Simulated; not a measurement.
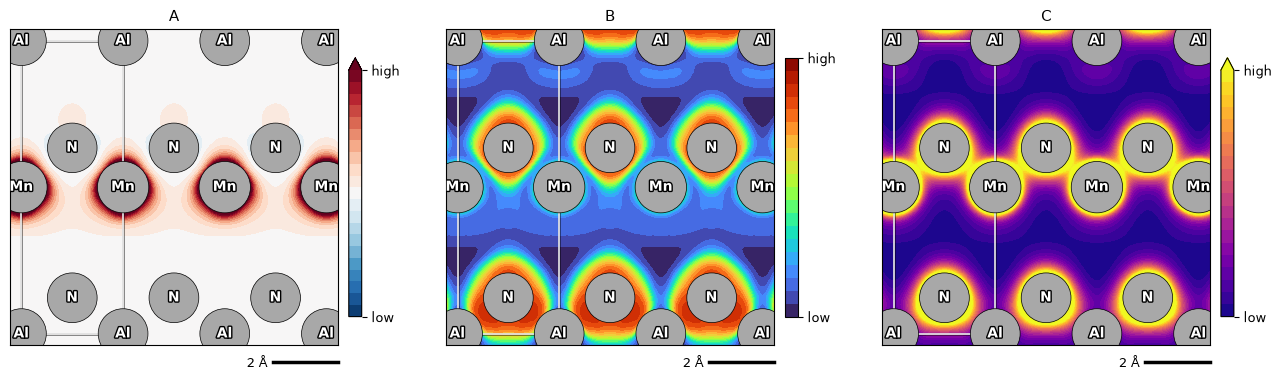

MnAl3N4: 3 fields on the (010) plane of the conventional cell, with unlabelled colour scales. Grey discs cover the atomic cores.

Space group P-4m2; a cell that goes back to a database of computed crystals (as listed there, or changed since), not necessarily the ambient phase; spin-polarised.

Computed with DFT PBE, scalar-relativistic, plane waves, PAW.

Match the panels to the quantities (electron localisation function, spin density and valence pseudo-density).

Panel A: spin density (confined to the magnetic sites and close to zero elsewhere). Panel B: electron localisation function. Panel C: valence pseudo-density. From the grid: Al–N (1.91 Å): ρ at the midpoint is about 0.67 e/Å³; the ELF peaks at about 0.90 between the atoms. Mn–N (1.97 Å): the density is about 0.74 e/Å³ at the midpoint; the ELF peaks at about 0.85 in the valence shell of N, 0.6 Å from its nucleus, and is about 0.30 at the midpoint.

Time and hardware: a run of the PBE cell relaxation behind this (8 atoms in its input) needed 95 s on 4 threads of Intel Xeon 6975P-C (Granite Rapids), with a peak memory of 0.75 GiB. The host was shared, and the program was a development build.
